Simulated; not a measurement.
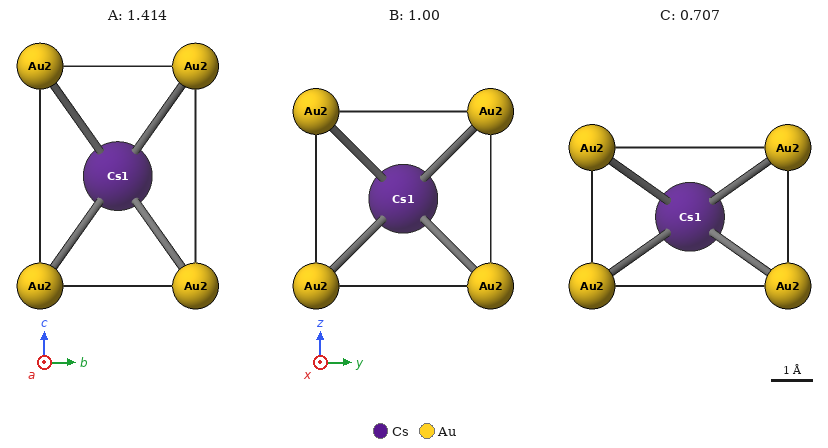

Crystalline CsAu (Pm-3m): the ratio of the cell's length along z to its lengths across, counted as 1 for the reference, is changed at fixed volume (a tetragonal or Bain path), with the atoms kept at their fractional coordinates. x, y and z are the Cartesian axes of the input. Style: ball-and-stick. Shown: the cell of the calculation, along the a axis.

Level of theory: DFT r2SCAN, scalar-relativistic, plane waves, PAW. Set-up: plane-wave cutoff 500 eV; k-point mesh 8 × 8 × 8; occupations gaussian; smearing width 0.05 eV; no spin polarisation. Energies (free energies at the smearing named) are counted from the relaxed crystal.

Rank the frames from lowest to highest energy.

Lowest first: B (the relative ratio 1.00, 0.0 meV/atom), A (the relative ratio 1.414, 153.5 meV/atom), C (the relative ratio 0.707, 160.5 meV/atom). Over the whole scan: of the computed points the lowest is at the relative ratio 1.00, 0.0 meV/atom. The end points stand at 160.5 meV/atom (0.707) and 153.5 meV/atom (1.414). The distortion takes the space group from Pm-3m to P4/mmm. At the relative ratio 1.414 the cell of the drawing goes a 4.275 → 3.809 Å, b 4.275 → 3.809 Å, c 4.275 → 5.385 Å. The band gap on the mesh, 1.32 eV in the reference, closes at 0.707, 1.414.

Run times: 5 of the runs behind this (r2SCAN single point; inputs of 2 atoms) took 7.5 to 17 s of wall time each (median 16 s), on one thread (processor not recorded). The program was a development build.
